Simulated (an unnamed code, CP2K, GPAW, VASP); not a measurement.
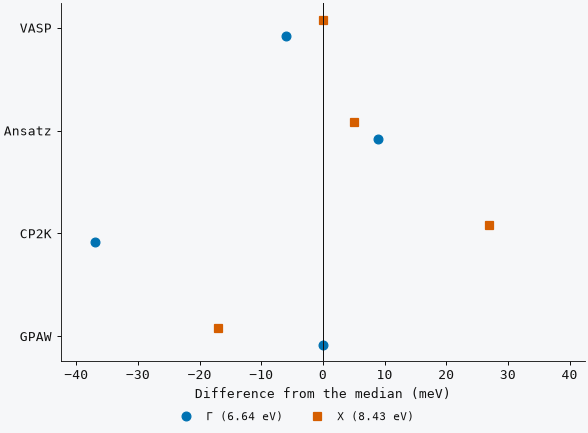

Direct gap at each named k point, for CaF₂, space group Pmc2_1 (No. 26), 6 atoms in the cell; a = 3.53 Å, b = 4.17 Å, c = 5.98 Å, α = 90.00°, β = 90.00°, γ = 90.00°. Four programs ran PBE (no spin polarisation, no spin-orbit coupling) on the same cell and 8×7×5 k mesh. The plot shows each result less the median of the plane-wave runs, which the legend gives. In reduced coordinates of the cell that was run, X is (0.5, 0, 0). The smallest gap over all k points computed is less than these values: 6.28 eV in the unnamed code, from the valence top at a point off the named ones to the conduction bottom at Γ.

What spread should one expect between these programs?

The plane-wave programs (unnamed code, VASP and GPAW) agree within 23 meV at these points. CP2K departs by up to −37 meV (at Γ).

```csv
program,kind,valence electrons,Γ (eV),X (eV)
GPAW,plane waves,48,6.639,8.411
CP2K,local basis,48,6.602,8.455
unnamed code,plane waves,48,6.648,8.433
VASP,plane waves,48,6.633,8.428
```

Settings. GPAW PAW data sets (gpaw-data 1.2.1), 800 eV cutoff, Fermi-Dirac smearing of 0.05 eV (GPAW 26.7.0). POTENTIAL_UZH Ca GTH-PBE-q10, F GTH-PBE-q7; TZVP-MOLOPT-PBE-GTH basis, Gaussian smearing of 0.05 eV (CP2K 2026.2). Unnamed-code PAW, 420 eV cutoff, Fermi-Dirac smearing of 0.05 eV (unnamed code). VASP PAW PBE potentials, release 64 (Ca_sv, F), 520 eV cutoff, Fermi-Dirac smearing of 0.05 eV (VASP 6.6.1).

LDA, GGA and most meta-GGA functionals understate gaps. The usual form of CaF2 is fluorite. CP2K: the basis of atomic orbitals isn't converged, which shifts gaps and empty levels.

Cost of the runs:

|  | unnamed code | VASP | GPAW | CP2K |
| --- | --- | --- | --- | --- |
| wall time | 9.2 s | – | – | – |
| run on | 2 threads | 1 core | 1 thread | 1 thread |
| processor | Arm Neoverse V1 | AMD EPYC 9R45 (Zen 5) | Intel Xeon at 2.5 GHz (Skylake/Cascade Lake) | Arm Neoverse V2 |
| launch command | `dft run input.yaml --threads 2 --pin off --max-ram 5120MiB --backend cpu --events-out ev --progress --plain --runs-dir out` | `mpirun -np 1 vasp_std > vasp.out` | `OMP_NUM_THREADS=1 python run.py` | `OMP_NUM_THREADS=1 cp2k.psmp -i caf2_scf.inp -o caf2_scf.out` |

Each time is that of a single run on a shared host, so it is rough. A time includes anything else that the run computed. The unnamed code was a development build.
